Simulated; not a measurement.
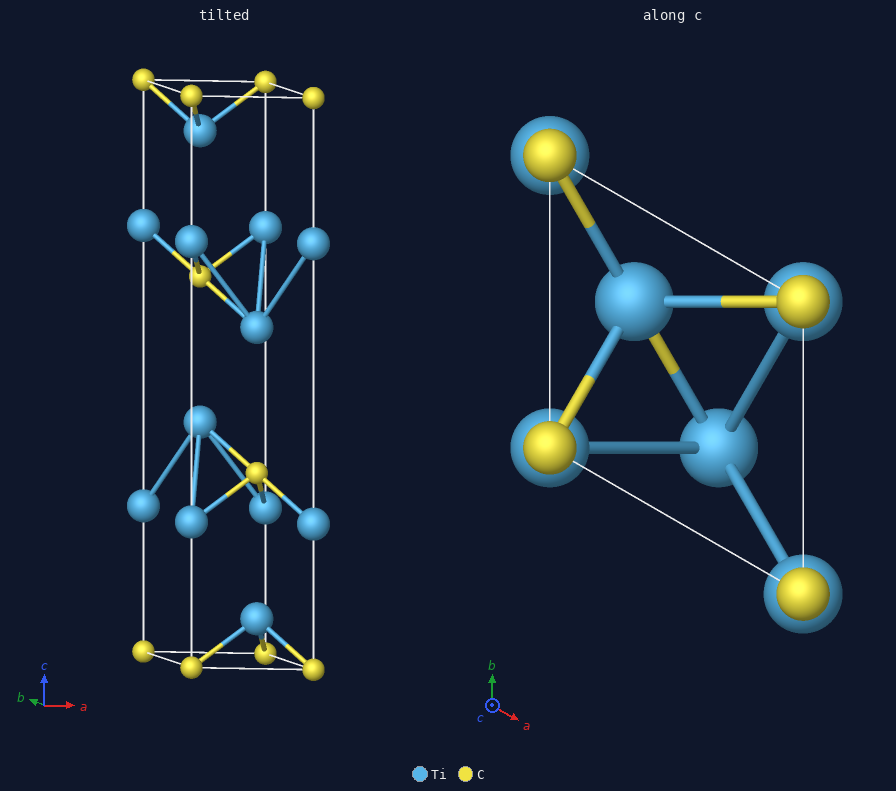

An orthographic ball-and-stick view of the structure, slightly off an axis and along the c axis. The frame is the conventional unit cell; atoms at its boundary are shown with their periodic copies. Cell: a = 3.08 Å, b = 3.08 Å, c = 14.46 Å, α = 90.00°, β = 90.00°, γ = 120.00°.

The structure comes from a structure listed in the Materials Project. Earlier steps of the study may have refined or changed the cell and positions. The program was used for an electronic-structure calculation on it.

> What is this?

The structure is one of Ti₂C. Space group: R-3m (No. 166). Lattice: rhombohedral (trigonal R). Content of the cell: 6 Ti, 3 C (Z = 3). With all contacts inside bonding distance counted, the coordination numbers are Ti 6 and C 6. Some metal-metal contacts may not be counted.

Method: DFT r2SCAN, scalar-relativistic, plane waves, PAW; 500 eV cutoff, k-points about 0.13 Å⁻¹ apart, Gaussian smearing of 0.1 eV, no spin polarisation.

> Is it conducting or gapped at this level?

No gap: in this calculation bands cross the Fermi level.

> What charge does Bader's analysis assign to each element?

Ti +1.11 e; C -2.23 e.

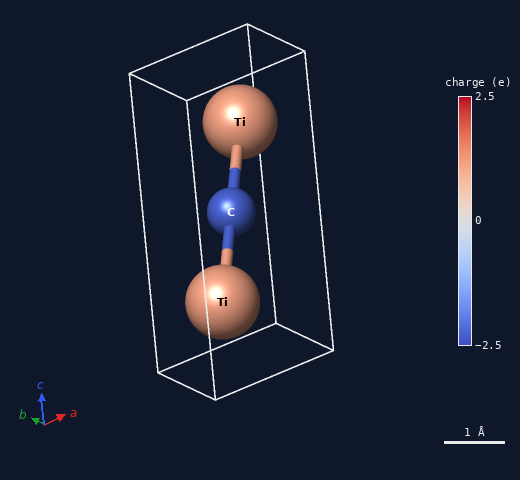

The atoms coloured by those charges. The run's cell of 3 atoms is drawn in a reduced setting, so axes and origin can differ from the first picture.

> Are forces and stress small enough to call this relaxed?

Yes. All forces vanish to within 0.01 eV/Å. The pressure is 0.0 GPa, close to zero.

Cost: a run of the r2SCAN single point behind this (3 atoms in its input) took 5 min (wall time) on one thread of AMD EPYC 7571, with a peak memory of 1.4 GiB. Launch command: `dft run input.yaml --threads 1 --pin off --max-ram 2560MiB --backend cpu --events-out ev --progress --plain --runs-dir out`. The host was shared, and the program was a development build.
